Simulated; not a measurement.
# Single-point calculation of Ti₆O (part 2 of 2)

Continued. System: Ti₆O (slab, 28 atoms in the cell). Method: DFT PBE, scalar-relativistic, plane waves, PAW, no spin polarisation; cutoff 420 eV, 7×6×1 k-mesh, Gaussian smearing of 0.1 eV. The structure derives from an entry of the Crystallography Open Database. It belongs to a series of runs on one base structure; here: (1 0 1) slab cut from the bulk.

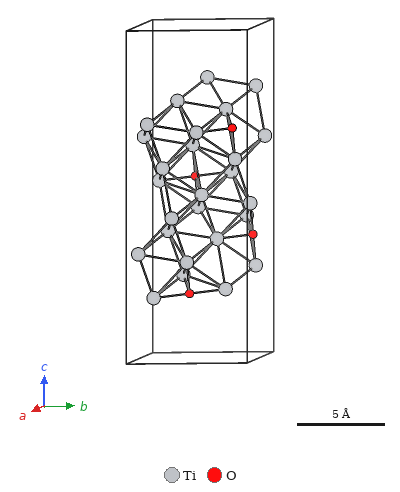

*The structure (ball-and-stick view of the cell of the calculation, with the vacuum cut short, seen slightly off an axis). An atom can appear more than once, as a periodic image.*

**Output, continued**
```
  k-point 0: bands = ["-52.3841", "-52.3811", "-52.3558", "-52.2533", "-52.1534", "-52.0691", "-52.0623", "-52.0416", "-52.0305", "-52.0151", "-51.9946", "-51.9796", "-51.9717", "-51.9586", "-51.9516", "-51.9461", "-51.9402", "-51.9313", "-51.9290", "-51.9236", "-51.9196", "-51.9185", "-51.9130", "-51.8983", "-28.9013", "-28.8237", "-28.7977", "-28.7317", "-28.7151", "-28.6864", "-28.6790", "-28.6667", "-28.6327", "-28.6188", "-28.6074", "-28.5748", "-28.5636", "-28.5569", "-28.5367", "-28.5211",
      "-28.4989", "-28.4776", "-28.4688", "-28.4605", "-28.4427", "-28.4343", "-28.4322", "-28.4225", "-28.4129", "-28.4059", "-28.3952", "-28.3782", "-28.3618", "-28.3459", "-28.3356", "-28.3140", "-28.3075", "-28.2977", "-28.2867", "-28.2824", "-28.2707", "-28.2592", "-28.2515", "-28.2486", "-28.2302", "-28.2243", "-28.2142", "-28.2122", "-28.2014", "-28.1903", "-28.1845", "-28.1725", "-28.1638", "-28.1594", "-28.1543", "-28.1479", "-28.1412", "-28.1370", "-28.1241", "-28.1166",
      "-28.1089", "-28.1024", "-28.0949", "-28.0898", "-28.0731", "-28.0637", "-28.0571", "-28.0544", "-28.0432", "-28.0399", "-28.0314", "-28.0155", "-28.0043", "-27.9936", "-27.9722", "-27.9562", "-15.8668", "-15.8140", "-15.7836", "-14.4416", "-2.3241", "-2.2519", "-2.2404", "-2.2041", "-2.1972", "-2.1795", "-2.1505", "-2.1229", "-2.0919", "-1.0130", "-0.6341", "-0.4587", "-0.2510", "0.3407", "1.1064", "1.9584", "2.3582", "2.5519", "2.6206", "2.6897",
      "2.8938", "2.9626", "3.0138", "3.0329", "3.1383", "3.2368", "3.2626", "3.2841", "3.3590", "3.4407", "3.4637", "3.5700", "3.6304", "3.6488", "3.7219", "3.7537", "3.7756", "3.8457", "3.8634", "3.9572", "3.9987", "4.0187", "4.0537", "4.0645", "4.1043", "4.2167", "4.2460", "4.2819", "4.3466", "4.4395", "4.4639", "4.5685", "4.6282", "4.7843", "4.7919", "4.8332", "4.8558", "4.9281", "4.9610", "5.0359",
      "5.0420", "5.1229", "5.1479", "5.1856", "5.2280", "5.2842", "5.3289", "5.3638", "5.3930", "5.4423", "5.4928", "5.5184", "5.5376", "5.5949", "5.6584", "5.7358", "5.7728", "5.8004", "5.8581", "5.9007", "5.9310", "5.9731", "6.0122", "6.0463", "6.0681", "6.1159", "6.1490", "6.2223"]
  k-point 1: bands = ["-52.3836", "-52.3810", "-52.3563", "-52.2534", "-52.1532", "-52.0667", "-52.0612", "-52.0426", "-52.0305", "-52.0163", "-51.9932", "-51.9809", "-51.9719", "-51.9673", "-51.9498", "-51.9479", "-51.9393", "-51.9309", "-51.9258", "-51.9247", "-51.9201", "-51.9160", "-51.9115", "-51.8977", "-28.8989", "-28.8170", "-28.7941", "-28.7276", "-28.7103", "-28.6813", "-28.6766", "-28.6616", "-28.6336", "-28.6242", "-28.6084", "-28.5762", "-28.5686", "-28.5472", "-28.5325", "-28.5166",
      "-28.5040", "-28.4834", "-28.4686", "-28.4619", "-28.4466", "-28.4381", "-28.4297", "-28.4166", "-28.4115", "-28.4065", "-28.3949", "-28.3716", "-28.3698", "-28.3494", "-28.3429", "-28.3269", "-28.3229", "-28.3119", "-28.3011", "-28.2829", "-28.2729", "-28.2673", "-28.2503", "-28.2464", "-28.2314", "-28.2213", "-28.2108", "-28.2082", "-28.1934", "-28.1853", "-28.1813", "-28.1749", "-28.1707", "-28.1581", "-28.1529", "-28.1449", "-28.1408", "-28.1333", "-28.1248", "-28.1141",
      "-28.1110", "-28.1005", "-28.0891", "-28.0840", "-28.0700", "-28.0654", "-28.0576", "-28.0474", "-28.0415", "-28.0346", "-28.0246", "-28.0230", "-28.0016", "-27.9947", "-27.9786", "-27.9586", "-15.8648", "-15.8118", "-15.7822", "-14.4397", "-2.3509", "-2.2737", "-2.2659", "-2.2095", "-2.1952", "-2.1807", "-2.1528", "-2.1309", "-2.1009", "-1.0591", "-0.5985", "-0.4544", "-0.1318", "0.4589", "1.2103", "1.9415", "2.0920", "2.3768", "2.6178", "2.7938",
      "2.8525", "2.9515", "3.0541", "3.0801", "3.1319", "3.2170", "3.3060", "3.3331", "3.3809", "3.4370", "3.4825", "3.5505", "3.5898", "3.6814", "3.7313", "3.7687", "3.8048", "3.8323", "3.8747", "3.9293", "3.9764", "4.0129", "4.0566", "4.0734", "4.1505", "4.2165", "4.2551", "4.2923", "4.3568", "4.4176", "4.4854", "4.5801", "4.6126", "4.7073", "4.7549", "4.7945", "4.8647", "4.9183", "4.9296", "5.0022",
      "5.0506", "5.0936", "5.1289", "5.2024", "5.2256", "5.3029", "5.3334", "5.3540", "5.3764", "5.4071", "5.4729", "5.4939", "5.5798", "5.6082", "5.6462", "5.7020", "5.7398", "5.7628", "5.8015", "5.8171", "5.8954", "5.9565", "5.9740", "6.0322", "6.0850", "6.1427", "6.1541", "6.1972"]
  k-point 2: bands = ["-52.3826", "-52.3808", "-52.3574", "-52.2535", "-52.1527", "-52.0609", "-52.0582", "-52.0449", "-52.0339", "-52.0149", "-51.9915", "-51.9868", "-51.9769", "-51.9713", "-51.9522", "-51.9478", "-51.9411", "-51.9309", "-51.9254", "-51.9208", "-51.9187", "-51.9125", "-51.9097", "-51.8967", "-28.8943", "-28.8080", "-28.7764", "-28.7190", "-28.7014", "-28.6740", "-28.6692", "-28.6643", "-28.6424", "-28.6167", "-28.6100", "-28.5748", "-28.5658", "-28.5447", "-28.5225", "-28.5090",
      "-28.5018", "-28.4950", "-28.4776", "-28.4663", "-28.4565", "-28.4408", "-28.4350", "-28.4232", "-28.4123", "-28.4029", "-28.3970", "-28.3838", "-28.3736", "-28.3629", "-28.3446", "-28.3383", "-28.3295", "-28.3231", "-28.3119", "-28.2919", "-28.2765", "-28.2714", "-28.2666", "-28.2374", "-28.2350", "-28.2202", "-28.2158", "-28.2064", "-28.2033", "-28.1903", "-28.1775", "-28.1698", "-28.1634", "-28.1569", "-28.1491", "-28.1417", "-28.1304", "-28.1265", "-28.1189", "-28.1099",
      "-28.1059", "-28.0991", "-28.0878", "-28.0764", "-28.0692", "-28.0672", "-28.0559", "-28.0399", "-28.0376", "-28.0299", "-28.0223", "-28.0154", "-28.0069", "-27.9941", "-27.9832", "-27.9656", "-15.8608", "-15.8073", "-15.7795", "-14.4360", "-2.4036", "-2.3316", "-2.3064", "-2.2279", "-2.2121", "-2.1738", "-2.1536", "-2.1334", "-2.1021", "-1.1423", "-0.5556", "-0.4483", "0.2267", "0.7876", "1.3653", "1.5080", "1.8678", "2.2624", "2.4794", "2.7435",
      "2.8628", "2.9578", "3.0758", "3.1021", "3.2048", "3.2616", "3.3087", "3.3692", "3.4623", "3.4905", "3.5404", "3.5586", "3.6096", "3.6672", "3.7178", "3.7373", "3.8123", "3.8656", "3.8752", "3.9330", "4.0045", "4.0538", "4.0763", "4.1052", "4.1476", "4.1956", "4.2132", "4.3092", "4.3435", "4.3658", "4.4397", "4.5560", "4.5942", "4.6138", "4.6543", "4.7225", "4.8138", "4.8868", "4.9417", "5.0113",
      "5.0565", "5.0808", "5.1497", "5.1658", "5.2114", "5.2582", "5.2960", "5.3551", "5.3668", "5.4177", "5.4679", "5.5027", "5.5156", "5.5902", "5.6155", "5.6433", "5.6904", "5.7357", "5.7941", "5.8511", "5.8893", "5.9130", "5.9617", "6.0176", "6.0808", "6.0926", "6.1384", "6.1537"]
  k-point 21: bands = ["-52.3815", "-52.3798", "-52.3560", "-52.2521", "-52.1507", "-52.0585", "-52.0527", "-52.0423", "-52.0164", "-52.0091", "-51.9965", "-51.9777", "-51.9694", "-51.9668", "-51.9585", "-51.9566", "-51.9480", "-51.9402", "-51.9360", "-51.9268", "-51.9220", "-51.9176", "-51.9090", "-51.8986", "-28.9075", "-28.8312", "-28.7847", "-28.7060", "-28.7025", "-28.6881", "-28.6577", "-28.6431", "-28.6314", "-28.6260", "-28.6032", "-28.5841", "-28.5720", "-28.5472", "-28.5301", "-28.5109",
      "-28.4971", "-28.4837", "-28.4758", "-28.4688", "-28.4557", "-28.4445", "-28.4389", "-28.4274", "-28.4165", "-28.4056", "-28.3919", "-28.3816", "-28.3720", "-28.3644", "-28.3409", "-28.3328", "-28.3107", "-28.3022", "-28.2806", "-28.2643", "-28.2569", "-28.2507", "-28.2380", "-28.2296", "-28.2170", "-28.2096", "-28.2056", "-28.1948", "-28.1865", "-28.1809", "-28.1762", "-28.1646", "-28.1587", "-28.1515", "-28.1455", "-28.1396", "-28.1387", "-28.1266", "-28.1199", "-28.1158",
      "-28.1079", "-28.1022", "-28.0970", "-28.0874", "-28.0828", "-28.0751", "-28.0722", "-28.0674", "-28.0572", "-28.0492", "-28.0360", "-28.0298", "-28.0253", "-28.0139", "-28.0050", "-27.9895", "-15.8580", "-15.8043", "-15.7772", "-14.4350", "-2.3387", "-2.2964", "-2.2546", "-2.2183", "-2.2073", "-2.1891", "-2.1758", "-2.1516", "-2.1081", "-1.0398", "-0.6160", "-0.4640", "0.9225", "1.3743", "1.8860", "1.9733", "2.2186", "2.2759", "2.3716", "2.5877",
      "2.6889", "2.7935", "2.8538", "2.8989", "2.9320", "2.9997", "3.0852", "3.1888", "3.2072", "3.3043", "3.3610", "3.4239", "3.5112", "3.5675", "3.6255", "3.6636", "3.6888", "3.7616", "3.8081", "3.8461", "3.9011", "3.9462", "3.9707", "4.0123", "4.0654", "4.1278", "4.1690", "4.2075", "4.2214", "4.3217", "4.4285", "4.4911", "4.5834", "4.6471", "4.6814", "4.7701", "4.8238", "4.8980", "4.9162", "5.0321",
      "5.1134", "5.1386", "5.1966", "5.2380", "5.3326", "5.3516", "5.4266", "5.4577", "5.4854", "5.5219", "5.5476", "5.5739", "5.6185", "5.6747", "5.7125", "5.7321", "5.7681", "5.7863", "5.8484", "5.8571", "5.9457", "5.9688", "6.0145", "6.0382", "6.0927", "6.1390", "6.2141", "6.2457"]
```

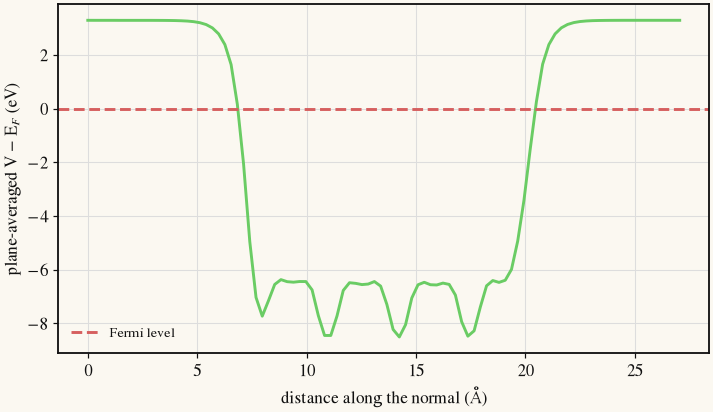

*Plane average of the electrostatic potential energy of an electron across the cell, from the Fermi level.*

The vacuum level lies 3.29 eV above the Fermi level.

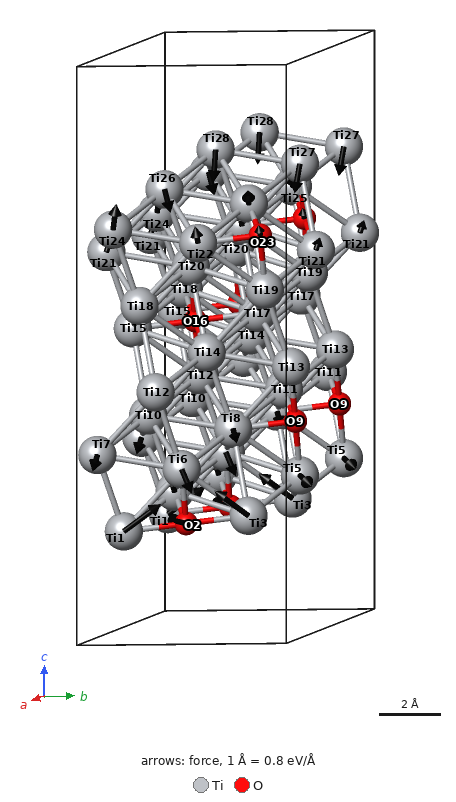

*Forces on the atoms as black arrows (ball-and-stick view of the 2 × 1 repeat of the cell, with the vacuum cut short, seen slightly off an axis; atoms are numbered from 1 in the order of the input); the smallest are left out.*

The largest act on Ti1 (1.24 eV/Å); O2 (1.19 eV/Å); Ti3 (1.17 eV/Å); Ti28 (0.87 eV/Å), among others. The geometry is not a stationary point of this energy.

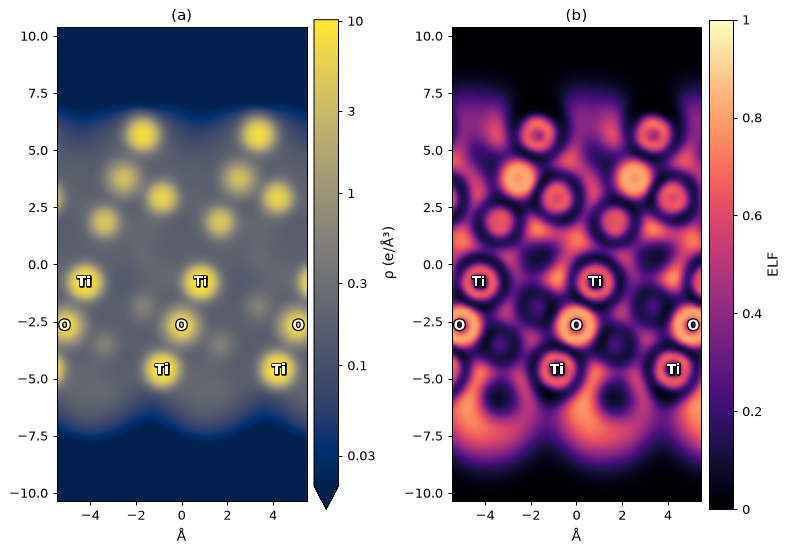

*(a) valence electron density; (b) electron localisation function on the (010) plane of the calculation cell, a cut from vacuum to vacuum.*

Ti–O (2.10 Å): ρ at the midpoint is about 0.46 e/Å³; the ELF is about 0.10 at the midpoint (no shared pair; the contact is polar). The density dies away to nearly zero in the vacuum. The strong features right at Ti lie inside the PAW spheres (semicore, d or f shells) and say nothing about bonding. The plotted fields are those of the smooth pseudo-waves, so they aren't physical inside the PAW spheres.

Cost: the PBE single point behind this (28 atoms in its input) took 4.2 min of wall time on 4 threads of Arm Neoverse V2, with a peak memory of 4.7 GiB. The command was `dft run input.yaml --threads 4 --pin off --max-ram 10240MiB --backend cpu --events-out ev --progress --plain --runs-dir out`. The host was shared, so the time is rough. The program was a development build.
